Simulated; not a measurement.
# TiNb (Cmmm): further runs

One crystal, TiNb, is run at these levels: PBE; tasks: single point, equation of state.

Everything below comes from runs of the program. Logs are shortened: lines on timing, memory, paths and dates and some standing lists are left out, and cuts for length are marked.

**1. The crystal as given**

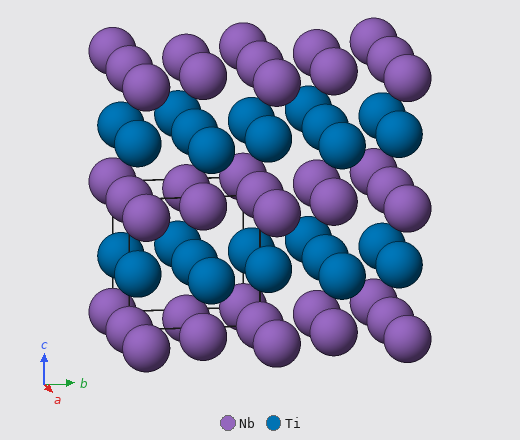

The structure, seen slightly off an axis (niobium purple, titanium blue).

The cell comes from a database or a generator and needn't be the stable form of this composition.

**2. Single point, PBE, 16.61 Å³/atom (volume scaled by 0.94)**

input.yaml reads:

```yaml
crystal:
  lattice:
    - [1.607505144, -2.2707251222, 0.0]
    - [1.607505144, 2.2707251222, 0.0]
    - [0.0, 0.0, 4.5511041341]
  atoms:
    - { symbol: Nb, position: [0.0, 0.0, 0.0] }
    - { symbol: Ti, position: [0.5, 0.5, 0.5] }
hamiltonian:
  xc: pbe
  pseudopotentials: { kind: paw }
kpoints:
  mp_grid: { grid: [10, 10, 6] }
scf:
  occupations: { method: fermi_dirac, width: 0.05 }
output:
  forces: true
  stress: true
  eigenvalues: true
```

Potentials or basis: built-in PAW.

Run with:

```
$ dft run input.yaml --threads 2 --pin off --max-ram 5632MiB --backend cpu --events-out ev --progress --plain --runs-dir out
```

What it wrote:

```text
Warning: RAYON_NUM_THREADS=2 ignored (pool sized by the plan → 2); use --threads N
Engine: dft, x86_64-unknown-linux-gnu
Pseudopotentials: kind: paw
Pseudopotential: Nb, paw, valence charge 13, recommended cutoff 420 eV (normal), Nb.paw
Pseudopotential: Ti, paw, valence charge 12, recommended cutoff 420 eV (normal), Ti.paw
Functional definition: PBE
  parameter kappa = 0.804
  parameter beta = 0.06672455060314922
  exchange = pbe_x(kappa = kappa, mu = beta*pi^2/3)
  correlation = pbe_c(beta = beta)
Crystal: 2 atoms, lattice volume = 33.225 Å³
Basis set: ecut = 420 eV, 649 PW (Γ), exchange–correlation on 40×40×64 points (8 copies of the dense FFT grid, shifted against one another)
Bands: 17, of which v1, the nominal top of the filled ones, is band 13 counted from 1 (12 counted from 0)
Symmetry: 8 space group operations
Space group: Cmmm (ITA 65), of the structure as read, at distance tolerance 3.2e-5 Å
k-points: 124 of 600
Non-local potential: Nb, projectors of the file, l = 0: 3, l = 1: 2, l = 2: 2, l = 3: 1
Non-local potential: Ti, projectors of the file, l = 0: 3, l = 1: 2, l = 2: 3, l = 3: 1
PAW form: soft (Blöchl's): semilocal exchange-correlation on the pseudo side does not see the compensation charge
PAW one-centre angular grid: Nb, 590 points (default); XC on 64 Gauss nodes
PAW one-centre angular grid: Ti, 590 points (default); XC on 64 Gauss nodes
Initial density: superposition of atomic densities (neutral atoms: chi_scale 0, normalization atom), corrected by the library's trained network
Initial wavefunctions: pseudopotential atomic-orbital guess
Functional: x = pbe(κ = 0.804, μ = 0.2195149727645171), c = pbe(β = 0.06672455060314922)
SCF iter   1: F=—  HF=-7051.837692 eV  |F-HF|=—  |Δ(HF+E_count)|=         —  Δρ=5.08e-3  dr2=7.47e-3  ethr=1.77e-3  ⟨swp⟩=5.0  Hψ=8794  notcnv=0
preconditioner: auto → none  [metal: Δε(μ)=0.013 eV  Ē_g=3.862 eV  σ=0.050 eV  W_gap=0.07  n_scr=6 (ndim 8)  ℏωp=19.3 eV  f_vac=0.000  D(μ)=3.18/eV (n_scr^D=42)  sad-step TF]
SCF iter   2: F=—  HF=-7051.836967 eV  |F-HF|=—  |Δ(HF+E_count)|=   7.25e-4  Δρ=3.10e-3  dr2=3.67e-3  ethr=2.99e-5  ⟨swp⟩=1.8  Hψ=3301  notcnv=0
SCF iter   3: F=—  HF=-7051.836619 eV  |F-HF|=—  |Δ(HF+E_count)|=   3.48e-4  Δρ=5.35e-4  dr2=1.77e-4  ethr=1.47e-5  ⟨swp⟩=1.5  Hψ=2187  notcnv=0
SCF iter   4: F=—  HF=-7051.836591 eV  |F-HF|=—  |Δ(HF+E_count)|=   2.76e-5  Δρ=1.96e-4  dr2=3.74e-5  ethr=7.06e-7  ⟨swp⟩=2.4  Hψ=3131  notcnv=0
SCF iter   5: F=—  HF=-7051.836577 eV  |F-HF|=—  |Δ(HF+E_count)|=   1.45e-5  Δρ=5.96e-5  dr2=1.78e-6  ethr=1.50e-7  ⟨swp⟩=1.0  Hψ=2106  notcnv=0
SCF iter   6: F=—  HF=-7051.836577 eV  |F-HF|=—  |Δ(HF+E_count)|=   1.56e-7  Δρ=1.56e-5  dr2=1.78e-7  ethr=7.13e-9  ⟨swp⟩=1.7  Hψ=2417  notcnv=0
SCF iter   7: F=-7051.836577 eV  HF=-7051.836577 eV  |F-HF|=3.04e-9  |Δ(HF+E_count)|=   1.30e-8  Δρ=2.62e-6  dr2=3.66e-9  ethr=4.00e-10  ⟨swp⟩=3.1  Hψ=5774  notcnv=0
SCF 1 converged in 7 iterations: F = -7051.836577 eV  dr2 = 3.66e-9
SCF converged after 7 iterations
Free energy (F): -7051.836577 eV
Harris-Foulkes:  -7051.836577 eV  (|F-HF|=3.04e-9)
Internal energy: -7051.809888 eV  (E = F + TS)
E sigma→0 (E₀):  -7051.823232 eV
Entropy (-TS):   -0.026689 eV (-13.344 meV/atom)
Fermi energy:    16.681837 eV
--- Per-component energies (eV) ---
  E_band       = -195.043893
  E_kinetic    = 671.977188
  E_local      = -1436.360134  (includes V_loc(G=0)·N_el)
  E_nonlocal   = 128.933654
  E_hartree    = 528.491331
  E_xc         = -274.538001
  E_vxc        = -336.976454  (∫ρ·V_xc dr)
  E_paw        = -4121.672358  (= ΣΔE_a)
  E_vpaw       = -279.600242  (= ΣTr[D̂ρ^β])
  E_aug_tail   = 0.000130  (compensation charges beyond the density's cutoff)
  E_ewald      = -2548.641698
  E_smearing   = -0.026689  (= −TS)
  E_closure    = 0.000000  (closes the sum)
  Σ components = -7051.836577   (vs F -7051.836577, Δ=0.00e0)
--- Forces (eV/Å), atoms counted from 1 ---
  atom   1  Nb     0.00000000    -0.00000000     0.00000000
  atom   2  Ti    -0.00000000     0.00000000     0.00000000
  max |Σ_I F_I| component: 1.22e-29 eV/Å
--- Stress (GPa, compression-positive) ---
        7.909479       0.000000      -0.000000
        0.000000       9.037454       0.000000
       -0.000000       0.000000       8.938732
  P = ⅓ Tr σ = 8.6286 GPa (86.286 kbar)
--- Band table (eV; the first three rows and the last of 124) ---
  k-point 0: bands = ["-39.6503", "-37.4368", "-16.0439", "-15.6808", "-15.5664", "-13.4466", "-12.9713", "-12.7303", "10.6345", "13.2919", "15.3478", "17.4228", "17.4309", "17.4487", "18.6176", "19.5663", "19.6329"]
  k-point 1: bands = ["-39.6490", "-37.4387", "-16.0147", "-15.6785", "-15.5664", "-13.4856", "-12.9751", "-12.7302", "10.9103", "13.3310", "15.4311", "17.3178", "17.3615", "17.6649", "18.0169", "19.4745", "19.6235"]
  k-point 2: bands = ["-39.6466", "-37.4424", "-15.9535", "-15.6738", "-15.5663", "-13.5662", "-12.9827", "-12.7301", "11.6571", "13.2673", "15.6398", "16.8233", "17.0165", "17.3566", "18.3354", "19.2597", "19.6064"]
  k-point 123: bands = ["-39.5085", "-37.1550", "-16.2272", "-15.9417", "-15.7957", "-14.1821", "-13.5785", "-13.3165", "13.5201", "14.4507", "15.0550", "15.8216", "17.5350", "17.9252", "18.4900", "18.7700", "20.9913"]
```

It took 1.9 s on 2 threads of Intel Xeon Platinum 8259CL at 2.50GHz (Skylake/Cascade Lake), shared host; peak memory 0.43 GiB.

Results:

- Free energy: -7051.8366 eV
- Pressure: 8.6 GPa
- Band gap on the k mesh: none (metal or under the smearing width)

**3. Single point, PBE, 16.97 Å³/atom (volume scaled by 0.96)**

Edit input.yaml of step 2 so:

```diff
@@ -2,5 +2,5 @@
   lattice:
-    - [1.607505144, -2.2707251222, 0.0]
-    - [1.607505144, 2.2707251222, 0.0]
-    - [0.0, 0.0, 4.5511041341]
+    - [1.6188259757, -2.2867166711, 0.0]
+    - [1.6188259757, 2.2867166711, 0.0]
+    - [0.0, 0.0, 4.5831552192]
   atoms:
```

Potentials or basis: built-in PAW.

Run with:

```
$ dft run input.yaml --threads 2 --pin off --max-ram 5632MiB --backend cpu --events-out ev --progress --plain --runs-dir out
```

Run time: 5.7 s. Hardware: 2 threads of Intel Xeon Platinum 8259CL at 2.50GHz (Skylake/Cascade Lake), shared host; peak memory 0.42 GiB.

It converged, with:

- Free energy: -7051.8671 eV
- Pressure: 5.3 GPa
- Band gap on the k mesh: none (metal or under the smearing width)

**4. Single point, PBE, 17.32 Å³/atom (volume scaled by 0.98)**

Edit input.yaml of step 3 so:

```diff
@@ -2,5 +2,5 @@
   lattice:
-    - [1.6188259757, -2.2867166711, 0.0]
-    - [1.6188259757, 2.2867166711, 0.0]
-    - [0.0, 0.0, 4.5831552192]
+    - [1.6299906456, -2.3024876292, 0.0]
+    - [1.6299906456, 2.3024876292, 0.0]
+    - [0.0, 0.0, 4.614764185]
   atoms:
@@ -19 +19,5 @@
   eigenvalues: true
+  write_density: true
+  write_potential: true
+  elf: true
+  volumetric_format: npy
```

Run with:

```
$ dft run input.yaml --threads 2 --pin off --max-ram 5632MiB --backend cpu --events-out ev --progress --plain --runs-dir out
```

Run time: 7.7 s. Hardware: 2 threads of Intel Xeon Platinum 8259CL at 2.50GHz (Skylake/Cascade Lake), shared host; peak memory 0.43 GiB.

Results (log left out):

| Property | Result |
| --- | --- |
| Free energy | -7051.8835 eV |
| Pressure | 2.2 GPa |
| Band gap on the k mesh | none (metal or under the smearing width) |

**5. Single point, PBE, 17.67 Å³/atom**

Edit input.yaml of step 4 so:

```diff
@@ -2,5 +2,5 @@
   lattice:
-    - [1.6299906456, -2.3024876292, 0.0]
-    - [1.6299906456, 2.3024876292, 0.0]
-    - [0.0, 0.0, 4.614764185]
+    - [1.64100443, -2.31804545, 0.0]
+    - [1.64100443, 2.31804545, 0.0]
+    - [0.0, 0.0, 4.64594597]
   atoms:
```

Run with:

```
$ dft run input.yaml --threads 2 --pin off --max-ram 5632MiB --backend cpu --events-out ev --progress --plain --runs-dir out
```

Wall time 11 s (2 threads of Intel Xeon Platinum 8259CL at 2.50GHz (Skylake/Cascade Lake), shared host); peak memory 0.42 GiB.

The run converged. Its results:

| Quantity | Value |
| --- | --- |
| Free energy | -7051.8869 eV |
| Pressure | -0.6 GPa |
| Band gap on the k mesh | none (metal or under the smearing width) |

**6. Single point, PBE, 18.03 Å³/atom (volume scaled by 1.02)**

input.yaml reads:

```yaml
crystal:
  lattice:
    - [1.6518723257, -2.3333971918, 0.0]
    - [1.6518723257, 2.3333971918, 0.0]
    - [0.0, 0.0, 4.6767147208]
  atoms:
    - { symbol: Nb, position: [0.0, 0.0, 0.0] }
    - { symbol: Ti, position: [0.5, 0.5, 0.5] }
hamiltonian:
  xc: pbe
  pseudopotentials: { kind: paw }
kpoints:
  mp_grid: { grid: [10, 10, 6] }
scf:
  occupations: { method: fermi_dirac, width: 0.05 }
output:
  forces: true
  stress: true
  eigenvalues: true
```

Potentials or basis: built-in PAW.

Run with:

```
$ dft run input.yaml --threads 2 --pin off --max-ram 5632MiB --backend cpu --events-out ev --progress --plain --runs-dir out
```

Run time: 2.2 s. Hardware: 2 threads of Intel Xeon Platinum 8259CL at 2.50GHz (Skylake/Cascade Lake), shared host; peak memory 0.43 GiB.

It converged, with:

* Free energy: -7051.8784 eV
* Pressure: -3.2 GPa
* Band gap on the k mesh: none (metal or under the smearing width)

**7. Single point, PBE, 18.38 Å³/atom (volume scaled by 1.04)**

Edit input.yaml of step 6 so:

```diff
@@ -2,5 +2,5 @@
   lattice:
-    - [1.6518723257, -2.3333971918, 0.0]
-    - [1.6518723257, 2.3333971918, 0.0]
-    - [0.0, 0.0, 4.6767147208]
+    - [1.66259907, -2.3485495462, 0.0]
+    - [1.66259907, 2.3485495462, 0.0]
+    - [0.0, 0.0, 4.7070838491]
   atoms:
```

Run with:

```
$ dft run input.yaml --threads 2 --pin off --max-ram 5632MiB --backend cpu --events-out ev --progress --plain --runs-dir out
```

Wall time 2 s (2 threads of Intel Xeon Platinum 8259CL at 2.50GHz (Skylake/Cascade Lake), shared host); peak memory 0.43 GiB.

It converged, with:

| Property | Result |
| --- | --- |
| Free energy | -7051.8592 eV |
| Pressure | -5.5 GPa |
| Band gap on the k mesh | none (metal or under the smearing width) |

**8. Single point, PBE, 18.73 Å³/atom (volume scaled by 1.06)**

Edit input.yaml of step 7 so:

```diff
@@ -2,5 +2,5 @@
   lattice:
-    - [1.66259907, -2.3485495462, 0.0]
-    - [1.66259907, 2.3485495462, 0.0]
-    - [0.0, 0.0, 4.7070838491]
+    - [1.6731891585, -2.3635088638, 0.0]
+    - [1.6731891585, 2.3635088638, 0.0]
+    - [0.0, 0.0, 4.7370660833]
   atoms:
@@ -19 +19,5 @@
   eigenvalues: true
+  write_density: true
+  write_potential: true
+  elf: true
+  volumetric_format: npy
```

Run with:

```
$ dft run input.yaml --threads 2 --pin off --max-ram 5632MiB --backend cpu --events-out ev --progress --plain --runs-dir out
```

Run time: 2.7 s. Hardware: 2 threads of Intel Xeon Platinum 8259CL at 2.50GHz (Skylake/Cascade Lake), shared host; peak memory 0.44 GiB.

Results (log left out):

```yaml
Free_energy: -7051.8300 eV
Pressure: -7.7 GPa
Band_gap_on_the_k_mesh: none (metal or under the smearing width)
```

**9. Equation of state, PBE**

Potentials or basis: built-in PAW.

No new run: the results of the series are fitted here.

Results:

```yaml
Equilibrium_volume: 17.59 Å³/atom
Bulk_modulus_at_fixed_shape_and_positions: 136 GPa
Pressure_derivative_of_the_bulk_modulus: 3.5
```

Energy against volume, from the lowest point:
```tsv
volume (Å³/atom)	energy (meV/atom)
16.612	25.16
16.966	9.89
17.319	1.70
17.673	0.00
18.026	4.23
18.380	13.87
18.733	28.45
```

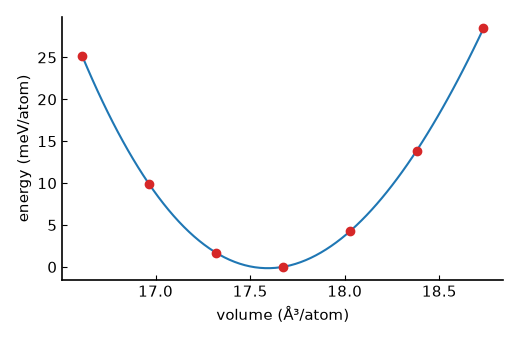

The points and the Birch-Murnaghan fit.

Caveat: the cell was scaled at fixed shape and fractional positions, which overstates the stiffness of a crystal with free parameters, most of all of layers and chains.
